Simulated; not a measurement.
## Run report: C, geometry relaxation (part 2 of 2)

Continued. System: C (P6₃mc, 4 atoms in the cell). Method: DFT PBE+D3(BJ), scalar-relativistic, plane waves, PAW, no spin polarisation; cutoff 420 eV, 18×18×6 k-mesh, Gaussian smearing of 0.1 eV. The structure derives from an entry of the Crystallography Open Database.

Geometry of the input (Å; fractional positions):
```
2.4700  0.0000  0.0000
-1.2350  2.1391  0.0000
0.0000  0.0000  6.7900
C  0.0000  0.0000  0.0000
C  0.0000  0.0000  0.5000
C  0.3333  0.6667  0.0050
C  0.6667  0.3333  0.5050
```

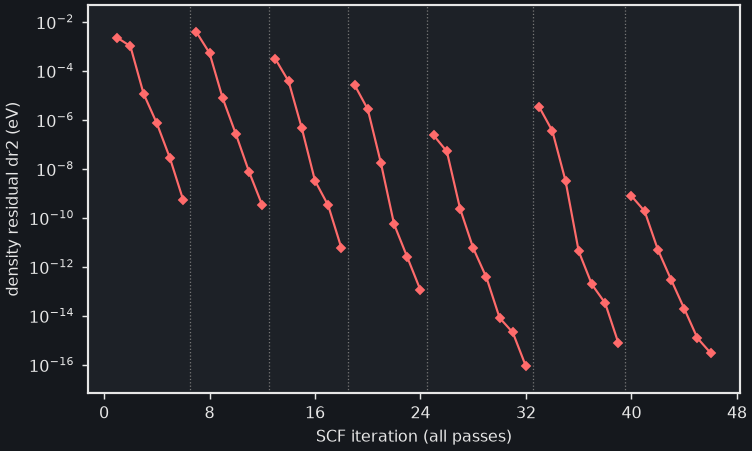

*Convergence of the self-consistent field: density residual dr2 against the SCF iteration. The dotted lines part the SCF passes of the relaxation: geometry steps, rejected trials and re-solves on a re-selected basis.*

The 7 passes take 6 to 8 iterations each, 46 in all.

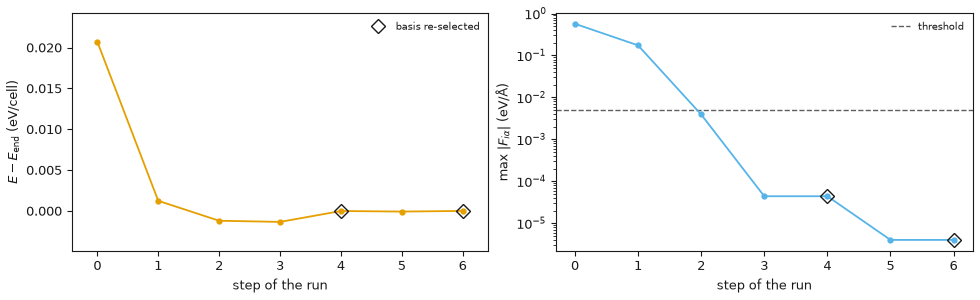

*Progress of the relaxation, step by step (the first geometry is step 0 here and step 1 in the log).*

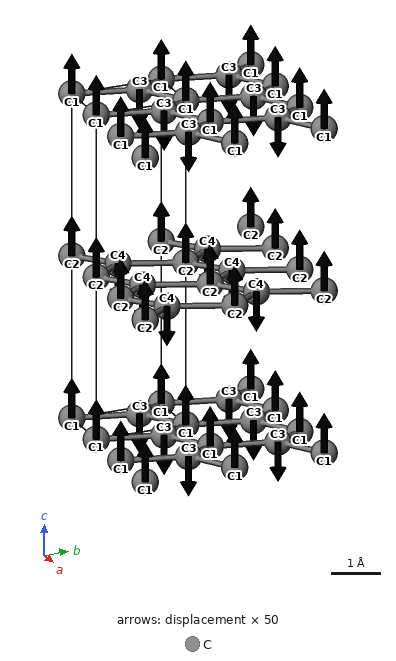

*The starting structure with the displacements (without the part carried along by the change of the cell) as black arrows, magnified 50 times (ball-and-stick view of the cell of the calculation, repeated 3 × 2 × 1, seen slightly off an axis).*

The energy falls by 20.8 meV per cell of the calculation in 4 geometry steps. The largest force component goes from 0.57 to under 0.0001 eV/Å. Pressure: −1.87 GPa at the start and 0.00 GPa at the end. The largest moves relative to the cell, 0.017 Å, are those of C1, C2, C3 and C4. The volume changes by −1.2 %, with a = b 2.470 → 2.465 Å (−0.2 %), c 6.790 → 6.738 Å (−0.8 %). The space group (tolerance 0.01 Å) goes from P6_3mc (No. 186) to P6_3/mmc (No. 194). The energy change given includes the shifts at the re-selections in mid-walk, which come without any move. A last SCF at the same geometry on a re-selected plane-wave basis shifts the energy by +0.1 meV per cell of the calculation. (Atoms are counted from 1 in the order of the input.)

```
basis re-selected at this cell: Δ(F+E_penalty+E_count) = +7.484e-5 eV, ΔP = -0.002 GPa vs the last step (what re-selecting the basis moved, of the pressure what is left beyond the Pulay correction that the steps carried, after the strain that the cell walked since its last selection, with what the two solves' SCF thresholds leave and, on support functions, any second-order correction that the steps lacked; it is no measure of the basis error at this ecutwfc). This SCF's stress stands 7.90e-3 GPa from its target on what of the cell is left free (relax.cell.stress_tol is 5.00e-2 GPa) and its largest allowed force component is 3.84e-6 eV/Å (relax.f_tol is 5.00e-3 eV/Å): within both
SCF converged after 7 iterations
Free energy (F): -1004.339425 eV
Harris-Foulkes:  -1004.339425 eV  (|F-HF|=2.27e-13)
Internal energy: -1004.338621 eV  (E = F + TS)
E sigma→0 (E₀):  -1004.339023 eV
Entropy (-TS):   -0.000804 eV (-0.201 meV/atom)
Fermi energy:    6.929957 eV
--- Per-component energies (eV) ---
  E_band       = -35.063489
  E_kinetic    = 363.779189
  E_local      = -615.440259  (includes V_loc(G=0)·N_el)
  E_nonlocal   = 109.223070
  E_hartree    = 186.212201
  E_xc         = -192.076132
  E_vxc        = -237.830074  (∫ρ·V_xc dr)
  E_paw        = -397.380833  (= ΣΔE_a)
  E_vpaw       = -27.219848  (= ΣTr[D̂ρ^β])
  E_aug_tail   = 0.000030  (compensation charges beyond the density's cutoff)
  E_ewald      = -458.033579
  E_disp       = -0.622309  (pairwise vdW)
  E_smearing   = -0.000804  (= −TS)
  E_closure    = 0.000000  (closes the sum)
  Σ components = -1004.339425   (vs F -1004.339425, Δ=0.00e0)
--- Forces (eV/Å), atoms counted from 1 ---
  atom   1  C      0.00000000    -0.00000000    -0.00000372
  atom   2  C      0.00000000     0.00000000    -0.00000372
  atom   3  C     -0.00000000     0.00000000     0.00000396
  atom   4  C     -0.00000000    -0.00000000     0.00000396
  max |Σ_I F_I| component: 4.65e-7 eV/Å
--- Stress (GPa, compression-positive) ---
       -0.002985      -0.000000       0.000000
       -0.000000      -0.002985       0.000000
        0.000000       0.000000      -0.007902
  P = ⅓ Tr σ = -0.0046 GPa (-0.046 kbar)
--- Band table (eV; the first three rows and the last of 148) ---
  k-point 0: bands = ["-12.7140", "-12.4234", "-1.5649", "0.3597", "3.9142", "3.9142", "3.9313", "3.9313", "11.1879", "15.2768", "15.2768", "15.3251"]
  k-point 1: bands = ["-12.6956", "-12.4441", "-1.4558", "0.2018", "3.9154", "3.9154", "3.9302", "3.9302", "11.5223", "15.2801", "15.2801", "15.3221"]
  k-point 2: bands = ["-12.6448", "-12.4997", "-1.1472", "-0.2001", "3.9187", "3.9187", "3.9271", "3.9271", "12.4486", "15.2878", "15.2878", "15.3126"]
  k-point 147: bands = ["-5.6476", "-5.6476", "-5.6412", "-5.6412", "-3.6129", "-3.6129", "6.9271", "6.9271", "6.9460", "6.9460", "17.1097", "17.1097"]
--- Relaxed structure (5 steps of the walk, 5 accepted, 2 SCFs on fresh bases) ---
  F+E_penalty+E_count = -1004.33942513 eV   max|allowed force component| = 3.841e-6 eV/Å   (the final SCF, on the basis selected at the relaxed cell)
  cell:  # Å, volume = 35.4582 Å³
    - [2.4649796647210533, 0.0, -3.3654983628830186e-34]
    - [-1.2324898323605267, 2.1347350094604804, 7.928335778552153e-34]
    - [-9.251718578925887e-34, 1.9825111240555475e-33, 6.738432521723591]
  atoms:
    - { symbol: C, position: [2.6881323314664414e-33, 2.8811315494576963e-33, 0.002500017438311123] }
    - { symbol: C, position: [-2.3366098852176616e-33, -3.841508732610261e-33, 0.5025000174383112] }
    - { symbol: C, position: [0.3333333333333333, 0.6666666666666667, 0.002499982561688878] }
    - { symbol: C, position: [0.6666666666666667, 0.33333333333333337, 0.5024999825616888] }
```

Trajectory as extended XYZ (Å, eV, eV/Å), 7 frames, from step=1 to step=7:
```
4
Lattice="2.4700 0.0000 0.0000 -1.2350 2.1391 0.0000 0.0000 0.0000 6.7900" Properties=species:S:1:pos:R:3:forces:R:3 step=1 energy=-1004.31872 pressure_GPa=-1.87
C     0.0000    0.0000    0.0000    0.0000   0.0000   0.5686
C     0.0000    0.0000    3.3950    0.0000   0.0000   0.5686
C     0.0000    1.4261    0.0340    0.0000   0.0000  -0.5686
C     1.2350    0.7130    3.4289    0.0000   0.0000  -0.5686
4
Lattice="2.4679 0.0000 0.0000 -1.2340 2.1373 0.0000 0.0000 0.0000 6.7472" Properties=species:S:1:pos:R:3:forces:R:3 step=2 energy=-1004.33818 pressure_GPa=-1.02
C     0.0000    0.0000    0.0221    0.0000   0.0000  -0.1741
C     0.0000    0.0000    3.3957    0.0000   0.0000  -0.1741
C     0.0000    1.4249    0.0117    0.0000   0.0000   0.1742
C     1.2340    0.7124    3.3853    0.0000   0.0000   0.1742
4
Lattice="2.4663 0.0000 0.0000 -1.2332 2.1359 0.0000 0.0000 0.0000 6.7385" Properties=species:S:1:pos:R:3:forces:R:3 step=3 energy=-1004.34062 pressure_GPa=-0.42
C     0.0000    0.0000    0.0170    0.0000   0.0000  -0.0039
C     0.0000    0.0000    3.3862    0.0000   0.0000  -0.0039
C     0.0000    1.4239    0.0167    0.0000   0.0000   0.0039
C     1.2332    0.7120    3.3860    0.0000   0.0000   0.0039
4
Lattice="2.4651 0.0000 0.0000 -1.2326 2.1349 0.0000 0.0000 0.0000 6.7410" Properties=species:S:1:pos:R:3:forces:R:3 step=4 energy=-1004.34077 pressure_GPa=-0.00
C     0.0000    0.0000    0.0169    0.0000   0.0000   0.0000
C     0.0000    0.0000    3.3874    0.0000   0.0000   0.0000
C     0.0000    1.4232    0.0169    0.0000   0.0000   0.0000
C     1.2326    0.7116    3.3874    0.0000   0.0000   0.0000
4
Lattice="2.4651 0.0000 0.0000 -1.2326 2.1349 0.0000 0.0000 0.0000 6.7410" Properties=species:S:1:pos:R:3:forces:R:3 step=5 energy=-1004.33943 pressure_GPa=-0.06
C     0.0000    0.0000    0.0169    0.0000   0.0000   0.0000
C     0.0000    0.0000    3.3874    0.0000   0.0000   0.0000
C     0.0000    1.4232    0.0169    0.0000   0.0000   0.0000
C     1.2326    0.7116    3.3874    0.0000   0.0000   0.0000
4
Lattice="2.4650 0.0000 0.0000 -1.2325 2.1347 0.0000 0.0000 0.0000 6.7384" Properties=species:S:1:pos:R:3:forces:R:3 step=6 energy=-1004.33950 pressure_GPa=-0.00
C     0.0000    0.0000    0.0168    0.0000   0.0000   0.0000
C     0.0000    0.0000    3.3861    0.0000   0.0000   0.0000
C     0.0000    1.4232    0.0168    0.0000   0.0000   0.0000
C     1.2325    0.7116    3.3861    0.0000   0.0000   0.0000
4
Lattice="2.4650 0.0000 0.0000 -1.2325 2.1347 0.0000 0.0000 0.0000 6.7384" Properties=species:S:1:pos:R:3:forces:R:3 step=7 energy=-1004.33943 pressure_GPa=-0.00
C     0.0000    0.0000    0.0168    0.0000   0.0000   0.0000
C     0.0000    0.0000    3.3861    0.0000   0.0000   0.0000
C     0.0000    1.4232    0.0168    0.0000   0.0000   0.0000
C     1.2325    0.7116    3.3861    0.0000   0.0000   0.0000
```

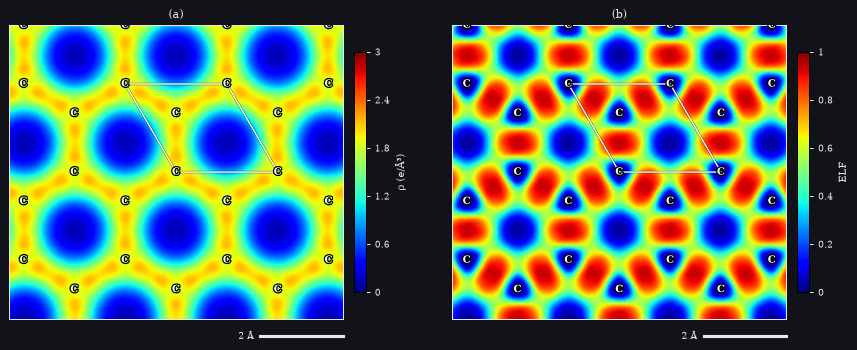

*(a) valence pseudo-density; (b) electron localisation function on the (001) plane of the conventional cell.*

Atoms in the plane: C. C–C (1.42 Å): ρ at the midpoint is about 2 e/Å³; the ELF peaks at about 0.95 between the atoms, which marks a covalent bond. Away from the nuclei the density in this plane falls to 0.15 e/Å³ at its lowest. In a PAW calculation such maps are meaningful between the atoms, not at the nuclei.

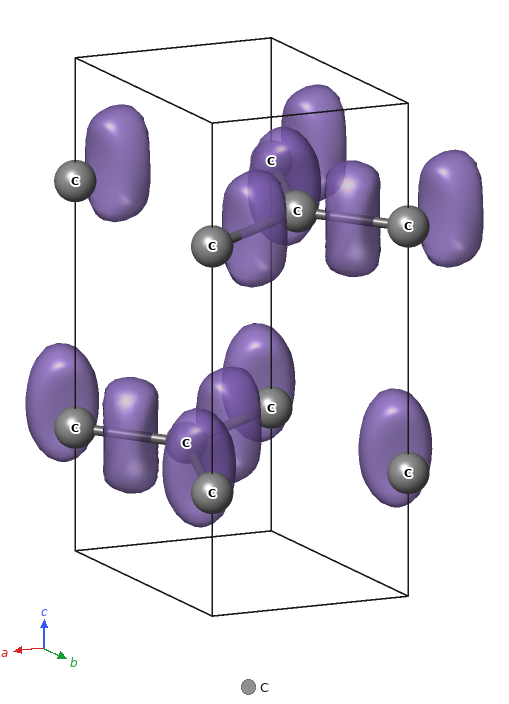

*Isosurface of the ELF at 0.75 (purple), seen at an oblique angle. Core shells and regions of very low density are left out. Sticks mark near contacts. The outline is the cell set on symmetry axes.*

The ELF exceeds this value in six regions between bonded C–C atoms (shared pairs), counted in one cell of 4 atoms.  Values along some short contacts: C–C (1.42 Å): the ELF peaks at about 0.95 between the atoms, which marks localised, shared-pair bonding.

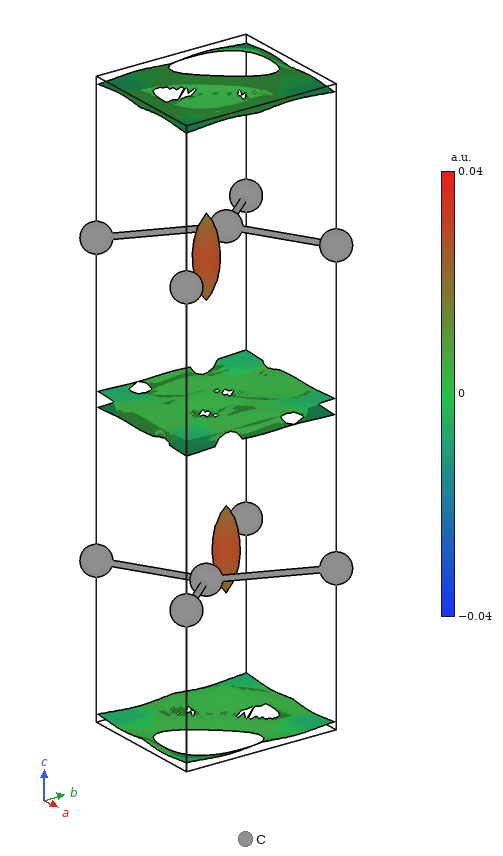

*Non-covalent interaction (NCI) plot: the surface where the reduced density gradient is 0.4, for densities under 0.05 a.u., coloured by sign(λ₂)ρ; seen slightly off an axis. The outline is the cell set on symmetry axes.*

Sheets between layers or molecules: weak, van der Waals-like contact (green) (×2) Between C on one side and C on the other: a weak, van der Waals-like contact (green) (×4)

Results in brief:

```json
{"quantity": "outcome", "value": "converged"}
{"quantity": "space group (tolerance 0.01 Å)", "value": "P6₃mc (186) → P6₃/mmc (194)"}
{"quantity": "electrons treated", "value": "16"}
{"quantity": "free energy", "value": "−1004.3394 eV"}
{"quantity": "Fermi energy", "value": "6.930 eV"}
{"quantity": "gap on the k-point mesh", "value": "none (metallic)"}
{"quantity": "pressure", "value": "0.00 GPa"}
{"quantity": "final volume", "value": "35.46 Å³"}
{"quantity": "largest force (length of the vector) at the end", "value": "under 0.001 eV/Å"}
{"quantity": "final cell", "value": "a = 2.465 Å, b = 2.465 Å, c = 6.738 Å, α = 90.00°, β = 90.00°, γ = 120.00°"}
{"quantity": "wall time", "value": "11 s (CPU time 40 s)"}
{"quantity": "peak memory", "value": "0.44 GiB"}
```
